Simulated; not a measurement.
**A series of single points on Al**

System: Al (C2/c, 2 atoms in the cell).
Method: DFT PBE+D3(BJ), scalar-relativistic, plane waves, PAW, no spin polarisation.

The 8 runs differ only in the geometry, by a strain of the cell at fixed fractional positions. Against run 5, the strain is εxx = −0.02 η, εxz = η and εzz = −0.02 η. The structure derives from a Materials Project entry.

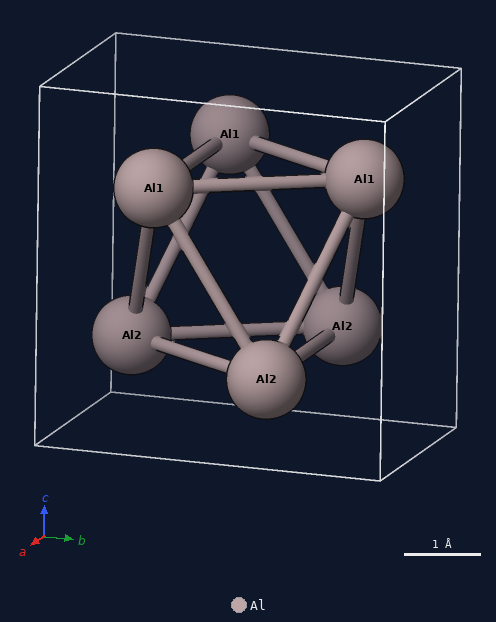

Figure 1. The structure of run 5 (ball-and-stick view of the cell 2 times as large as that of the calculation, set on its symmetry axes, seen slightly off an axis; atoms are numbered from 1 in the order of the input).

**Input of run 5**
```yaml
crystal:
  lattice:
    - [2.8124553515, 0.0, 0.0527335378]
    - [-1.4062276757, 2.4356577814, -0.0263667689]
    - [0.0912534375, 0.0, 4.86685]
  atoms:
    - { symbol: Al, position: [0.6666666667, 0.3333333333, 0.75] }
    - { symbol: Al, position: [0.3333333333, 0.6666666667, 0.25] }
basis:
  ecutwfc: 420
kpoints:
  mp_grid: { grid: [18, 18, 10] }
hamiltonian:
  xc: pbe
  dispersion: d3bj
scf:
  occupations: { method: fermi_dirac, width: 0.4 }
output:
  forces: true
  stress: true
  eigenvalues: true
```

Command:
```bash
dft run input.yaml --threads 1 --pin off --max-ram 2560MiB --backend cpu --events-out ev --progress --plain --runs-dir out
```

Lattice vectors (Å) and fractional positions of run 5:
```
   2.812455    0.000000    0.052734
  -1.406228    2.435658   -0.026367
   0.091253    0.000000    4.866850
Al  0.666667  0.333333  0.750000
Al  0.333333  0.666667  0.250000
```

Run 4 differs from it as follows:
```diff
-    - [2.8124553515, 0.0, 0.0527335378]
-    - [-1.4062276757, 2.4356577814, -0.0263667689]
-    - [0.0912534375, 0.0, 4.86685]
+    - [2.8124553515, 0.0, 0.0351556919]
+    - [-1.4062276757, 2.4356577814, -0.0175778459]
+    - [0.060835625, 0.0, 4.86685]
```

**Results, with one run withheld**

| run | strain parameter η (%) | free energy per atom, from the lowest run given (meV) | pressure (GPa) |
| --- | --- | --- | --- |
| 1 | −6.8774 | 3.21 | −1.99 |
| 2 | −4.3765 | 0.63 | −2.32 |
| 3 | −1.2504 | 0.00 | −2.43 |
| 4 | −0.6252 | ? | ? |
| 5 | 0.0000 | 0.32 | −2.37 |
| 6 | 1.2504 | 1.05 | −2.26 |
| 7 | 1.8757 | 1.60 | −2.19 |
| 8 | 2.5009 | 2.31 | −2.10 |

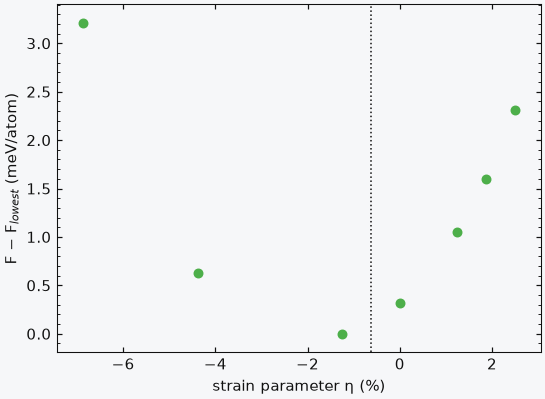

Figure 2. Free energy per atom of the runs given; the dotted line marks run 4.

Fit the runs given and predict run 4.

A cubic polynomial in the coordinate, fitted to the 7 runs given, misses them by at most 0.08 meV per atom. With x = η + 0.9825, it reads F = −0.023127 + 0.23388 x + 0.12499 x² − 0.001253 x³ (meV per atom). At run 4 it gives 0.08 meV per atom, and the run itself gives 0.12. The fit has its minimum at η = −1.9053 %.

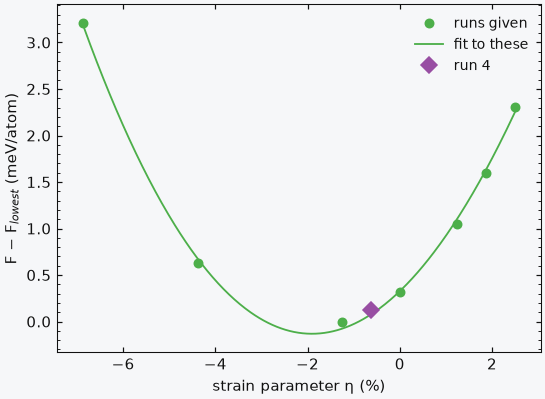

Figure 3. The fit and the withheld run.

**Output, shortened to warnings, some set-up lines, iterations and results (run 4)**
```
Basis set: ecut = 420 eV, 661 PW (Γ), exchange–correlation on 40×40×72 points (8 copies of the dense FFT grid, shifted against one another)
Symmetry: 4 space group operations
k-points: 866 of 3240
Initial density: superposition of atomic densities (neutral atoms: chi_scale 0, normalization atom), corrected by the library's trained network
[...]
SCF iter   1: F=—  HF=-1075.819777 eV  |F-HF|=—  |Δ(HF+E_count)|=         —  Δρ=1.51e-3  dr2=8.79e-4  ethr=1.77e-3  ⟨swp⟩=5.2  Hψ=50142  notcnv=0
SCF iter   2: F=—  HF=-1075.819724 eV  |F-HF|=—  |Δ(HF+E_count)|=   5.25e-5  Δρ=9.22e-4  dr2=3.34e-4  ethr=1.47e-5  ⟨swp⟩=1.2  Hψ=14197  notcnv=0
SCF iter   3: F=—  HF=-1075.819650 eV  |F-HF|=—  |Δ(HF+E_count)|=   7.44e-5  Δρ=4.91e-5  dr2=8.58e-7  ethr=5.57e-6  ⟨swp⟩=1.1  Hψ=7157  notcnv=0
SCF iter   4: F=—  HF=-1075.819641 eV  |F-HF|=—  |Δ(HF+E_count)|=   8.50e-6  Δρ=1.45e-5  dr2=3.86e-8  ethr=1.43e-8  ⟨swp⟩=2.4  Hψ=9874  notcnv=0
SCF iter   5: F=-1075.819641 eV  HF=-1075.819641 eV  |F-HF|=5.09e-10  |Δ(HF+E_count)|=   4.76e-8  Δρ=1.68e-6  dr2=1.15e-9  ethr=6.44e-10  ⟨swp⟩=2.0  Hψ=9909  notcnv=0
SCF iter   6: F=-1075.819641 eV  HF=-1075.819641 eV  |F-HF|=1.02e-11  |Δ(HF+E_count)|=  4.20e-10  Δρ=2.56e-7  dr2=2.45e-11  ethr=1.92e-11  ⟨swp⟩=1.6  Hψ=19645  notcnv=0
SCF 1 converged in 6 iterations: F = -1075.819641 eV  dr2 = 2.45e-11
SCF converged after 6 iterations
Free energy (F): -1075.819641 eV
Harris-Foulkes:  -1075.819641 eV  (|F-HF|=1.02e-11)
Internal energy: -1075.376720 eV  (E = F + TS)
E sigma→0 (E₀):  -1075.598181 eV
Entropy (-TS):   -0.442921 eV (-221.461 meV/atom)
Fermi energy:    7.808162 eV
--- Per-component energies (eV) ---
  E_band       = 20.906526
  E_kinetic    = 45.470406
  E_local      = 19.301087  (includes V_loc(G=0)·N_el)
  E_nonlocal   = 20.772364
  E_hartree    = 0.212573
  E_xc         = -79.347607
  E_vxc        = -57.748893  (∫ρ·V_xc dr)
  E_paw        = -934.659911  (= ΣΔE_a)
  E_vpaw       = -7.313580  (= ΣTr[D̂ρ^β])
  E_aug_tail   = -0.000004  (compensation charges beyond the density's cutoff)
  E_ewald      = -146.459673
  E_disp       = -0.665955  (pairwise vdW)
  E_smearing   = -0.442921  (= −TS)
  E_closure    = 0.000000  (closes the sum)
  Σ components = -1075.819641   (vs F -1075.819641, Δ=0.00e0)
--- Forces (eV/Å), atoms counted from 1 ---
  atom   1  Al    -0.00000000    -0.00384183    -0.00000000
  atom   2  Al     0.00000000     0.00384183     0.00000000
  max |Σ_I F_I| component: 0.00e0 eV/Å
--- Stress (GPa, compression-positive) ---
       -1.503446       0.000000      -0.159121
        0.000000      -1.512052       0.000000
       -0.159121       0.000000      -4.198296
  P = ⅓ Tr σ = -2.4046 GPa (-24.046 kbar)
```

Time and hardware: 8 timed runs behind this (PBE+D3(BJ) single point; inputs of 2 atoms) needed 10 to 13 s of wall time each (median 11 s), on one thread of Intel Xeon at 2.7 GHz. The hosts were shared, so the times are rough. The program was a development build.
